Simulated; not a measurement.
Consider In$_{8}$H$_{2}$Se$_{8}$O (slab).

```cif
data_structure
_symmetry_space_group_name_H-M 'P 1'
_symmetry_Int_Tables_number 1
_cell_length_a 8.0728
_cell_length_b 8.0728
_cell_length_c 23.9969
_cell_angle_alpha 90.000
_cell_angle_beta 90.000
_cell_angle_gamma 120.000
_cell_volume 1354.36
loop_
_atom_site_label
_atom_site_type_symbol
_atom_site_fract_x
_atom_site_fract_y
_atom_site_fract_z
_atom_site_occupancy
Se1 Se 0.50000 0.50000 0.33338 1
Se2 Se 0.50000 0.00000 0.33338 1
Se3 Se 0.00000 0.50000 0.33338 1
Se4 Se 0.00000 0.00000 0.33338 1
In1 In 0.33333 0.16667 0.38683 1
In2 In 0.33333 0.66667 0.38683 1
In3 In 0.83333 0.16667 0.38683 1
In4 In 0.83333 0.66667 0.38683 1
In5 In 0.33158 0.16576 0.50372 1
In6 In 0.33172 0.66619 0.50332 1
In7 In 0.83549 0.16618 0.50325 1
In8 In 0.83594 0.66955 0.50324 1
Se5 Se 0.50127 0.50135 0.55638 1
Se6 Se 0.50115 0.00016 0.55658 1
Se7 Se 0.99934 0.49965 0.55722 1
Se8 Se 0.99993 0.00004 0.55793 1
O1 O 0.33058 0.16840 0.66811 1
H1 H 0.41073 0.30208 0.65790 1
H2 H 0.41183 0.11349 0.66131 1
```

All numbers below come from DFT PBE+D3(BJ), scalar-relativistic, plane waves, PAW.

What will maps of the valence pseudo-density show?

Answer. O–H (0.97 Å): ρ at the midpoint is about 3.8 e/Å³.
In–Se (2.66 Å): ρ is about 0.39 e/Å³ halfway.
In–In (2.79 Å): ρ at the midpoint is about 0.34 e/Å³.

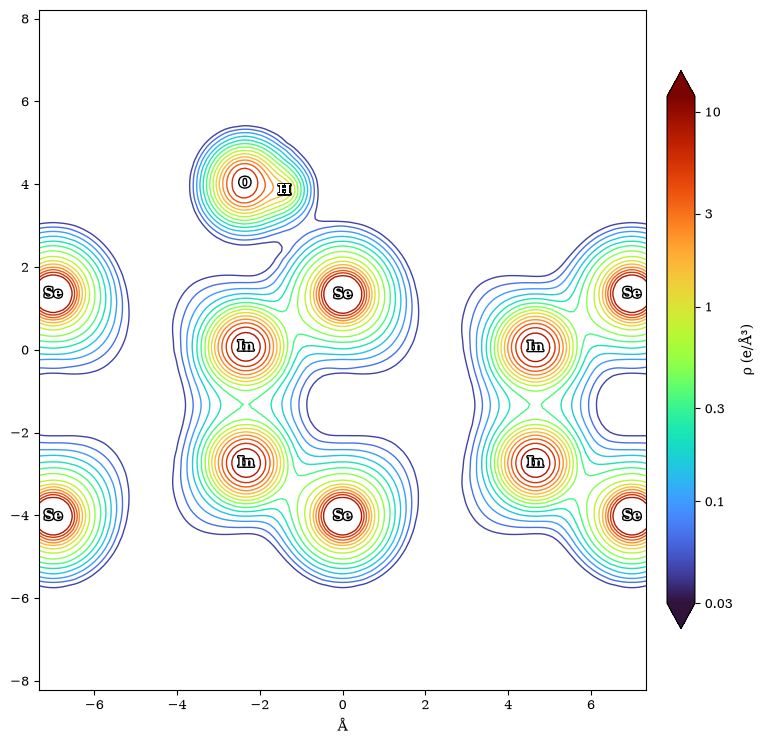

Computed valence pseudo-density on the (110) plane of the calculation cell, a cut from vacuum to vacuum. 

In a PAW calculation such maps are meaningful between the atoms, not at the nuclei.

Time and hardware: the PBE+D3(BJ) single point behind this (19 atoms in its input) took 14 s of wall time on 4 threads of Intel Xeon Platinum 8259CL (Skylake/Cascade Lake), with a peak memory of 3.8 GiB. Launch command: `dft run input.yaml --threads 4 --pin off --max-ram 10240MiB --backend cpu --events-out ev --progress --plain --runs-dir out`. The host was shared, so the time is rough. The program was a development build.
